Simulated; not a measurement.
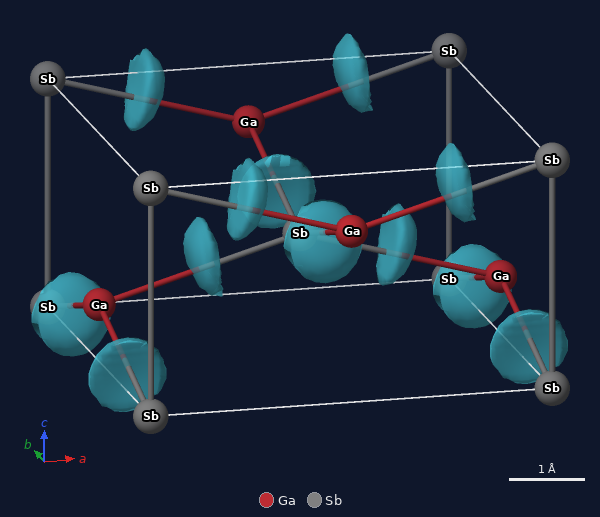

*GaSb. Isosurface of the ELF at 0.55 (cyan), seen slightly off an axis. Only the valence region is drawn (cores and ρ < 0.01 e/Å³ removed). Sticks mark near contacts.*

Space group I-4m2; a structure from a database of computed crystals, not necessarily the ambient phase.

The calculation used DFT PBE, scalar-relativistic, plane waves, PAW.

In a PAW calculation such maps are meaningful between the atoms, not at the nuclei.

```
CELL_PARAMETERS angstrom
5.53147 0.00000 0.00000
0.00000 -5.53147 0.00000
0.00000 0.00000 -3.16217
ATOMIC_POSITIONS crystal
Ga 0.00000 0.50000 0.25000
Ga 0.50000 0.00000 0.75000
Sb 0.50000 0.50000 0.50000
Sb 0.00000 0.00000 0.00000
```

> Identify the bonds, lone pairs and shells in this picture.

At this value the surface marks out eight regions between bonded Ga–Sb atoms, counted in one cell of 4 atoms. Any copies at cell faces, edges or corners count once. Along the contacts the grid gives the following. Ga–Sb (2.88 Å): the ELF peaks at about 0.60 between the atoms. Sb–Sb (3.16 Å): the ELF is about 0.45 at the midpoint.

> Metal or insulator at this level of theory?

It has no gap at the Fermi level at this level of theory.

Run time: a run of the PBE single point behind this (2 atoms in its input) took 7.8 s of wall time on 2 threads of Arm Neoverse V2, with a peak memory of 0.44 GiB. Command: `dft run input.yaml --threads 2 --pin off --max-ram 5120MiB --backend cpu --events-out ev --progress --plain --runs-dir out`. The host was shared, so the time is rough. The program was a development build.
